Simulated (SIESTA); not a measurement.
## SiTe₂: 7 runs along one coordinate

System: SiTe₂ (P-3m1, 3 atoms in the cell).
Method: Kohn-Sham DFT of a periodic cell, PBE, PseudoDojo 0.4 standard, converted to PSML, no spin polarisation (SIESTA 5.4.2).

The 7 runs differ only in the geometry, by an even scaling of the cell at fixed fractional positions. The structure derives from a Materials Project entry.

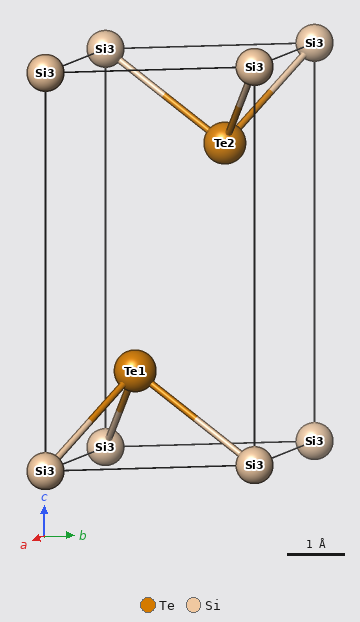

Figure 1. The structure of run 4 (ball-and-stick view of the cell of the calculation, seen slightly off an axis; atoms are numbered from 1 in the order of the input). An atom can appear more than once, as a periodic image.

### Input of run 4
```
SystemName                      SiTe2
SystemLabel                     SiTe2
NumberOfSpecies                 2
NumberOfAtoms                   3
%block ChemicalSpeciesLabel
  1  52 Te
  2  14 Si
%endblock ChemicalSpeciesLabel

LatticeConstant                 1.0 Ang
%block LatticeVectors
     3.8004703723     0.0000000000     0.0000000000
    -1.9002351861     3.2913038887     0.0000000000
     0.0000000000     0.0000000000     7.0790864000
%endblock LatticeVectors
AtomicCoordinatesFormat         Fractional
%block AtomicCoordinatesAndAtomicSpecies
     0.6666666667     0.3333333333     0.2265916000  1  Te
     0.3333333333     0.6666666667     0.7734084000  1  Te
     0.0000000000     0.0000000000     0.0000000000  2  Si
%endblock AtomicCoordinatesAndAtomicSpecies

%block kgrid.MonkhorstPack
    8   0   0  0.0
    0   8   0  0.0
    0   0   4  0.0
%endblock kgrid.MonkhorstPack
XC.Functional                   GGA
XC.Authors                      PBE
PAO.BasisSize                   DZP
PAO.EnergyShift                 0.003 Ry
Mesh.Cutoff                     500 Ry
OccupationFunction              FD
ElectronicTemperature           0.05 eV
MaxSCFIterations                120
SCF.MustConverge                false
SCF.Mixer.Method                Pulay
SCF.Mixer.Weight                0.25
SCF.Mixer.History               8
SCF.DM.Tolerance                5.0e-05
SCF.H.Tolerance                 1.0e-03 eV
WriteForces                     true
Charge.Mulliken                 end
%block PAO.Basis
  Te 4
  n=5 0 2
    5.635 0.000
  n=5 1 2
    7.297 0.000
  n=4 2 2
    3.260 0.000
  n=5 2 1
    7.297
%endblock PAO.Basis
```

Command:
```bash
siesta SiTe2.fdf > SiTe2.out 2>&1
```

Run 5 differs from it as follows:
```diff
-     3.8004703723     0.0000000000     0.0000000000
-    -1.9002351861     3.2913038887     0.0000000000
-     0.0000000000     0.0000000000     7.0790864000
+     3.8256397838     0.0000000000     0.0000000000
+    -1.9128198918     3.3131012384     0.0000000000
+     0.0000000000     0.0000000000     7.1259691332
```

### Results, with one run withheld

```csv
run,volume per atom (Å³),"free energy per atom, from the lowest run given (meV)",pressure (GPa)
1,27.745,46.34,6.04
2,28.336,27.20,4.38
3,28.926,13.58,3.07
4,29.516,4.67,1.77
5,30.107,?,?
6,30.697,0.00,−0.31
7,31.287,2.97,−1.29
```

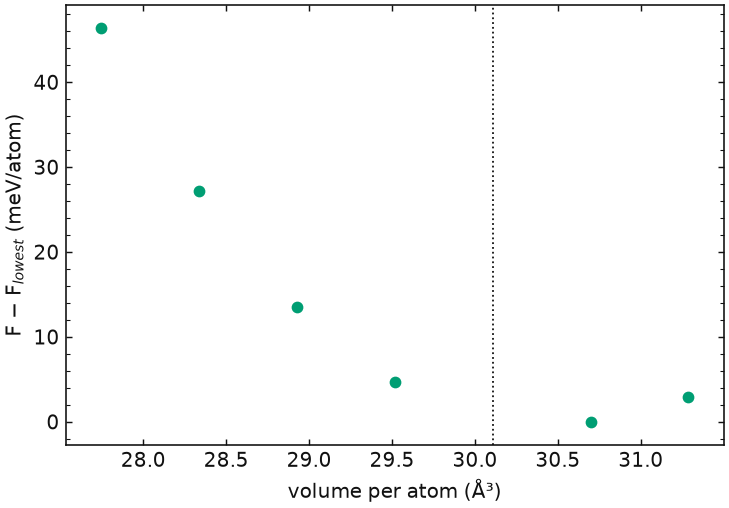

Figure 2. Free energy per atom of the runs given; the dotted line marks run 5.

What should run 5 give?

A cubic polynomial in V^(−2/3) (the Birch–Murnaghan form), fitted to the 6 runs given, misses them by at most 0.09 meV per atom. With x = V^(−2/3) − 0.10504 Å⁻², it reads F = 6.4496 + 5372.2 x + 1.0724e+06 x² + 3.4231e+06 x³ (meV per atom). At run 5 it gives 0.38 meV per atom, and the run itself gives 0.41. The slope of the fit gives a pressure −dF/dV of 0.64 GPa there, and the run prints 0.60 GPa. The fit has its minimum at 30.471 Å³ per atom, where V d²F/dV² gives 51.4 GPa. Cell shape and fractional positions are held, so this is the stiffness under even scaling; the relaxed bulk modulus wasn't computed and can be far lower in a crystal of layers, chains or molecules like this one.

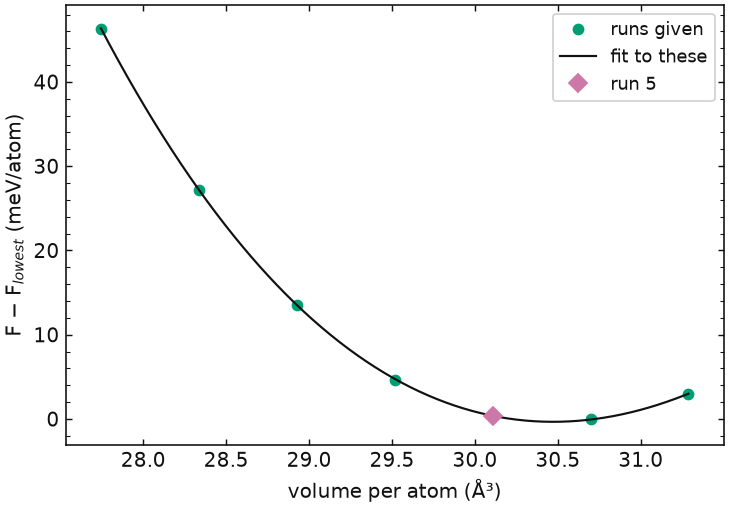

Figure 3. The fit and the withheld run.

### Some lines of the output (run 5)
```
[...]
outcell: Cell volume (Ang**3)        :     90.3197
stepf: Fermi-Dirac step function
siesta: Etot    =     -5820.724435
siesta: FreeEng =     -5820.736071
        iscf     Eharris(eV)        E_KS(eV)     FreeEng(eV)     dDmax    Ef(eV) dHmax(eV)
siesta: E_KS(eV) =            -5820.7732
siesta: E_KS - E_eggbox =     -5820.7732
siesta: Etot    =     -5820.773225
siesta: FreeEng =     -5820.784929
siesta:         Fermi =      -4.690058
siesta: Cell volume =         90.319748 Ang**3
    Orbital volume contribution        =           2.958549 eV
```

Notes: Points of doubt noted for this run: mulliken charges of long orbitals. With a small basis of atomic orbitals these values can differ much from converged plane-wave results.

Run times: 7 timed runs behind this (PBE single point; inputs of 3 atoms) took 31 to 36 s of wall time each (median 33 s), on one thread of Arm Neoverse V1. Launch command of the longest: `siesta < SiTe2.fdf > SiTe2.out 2>&1`. The hosts were shared with other jobs.
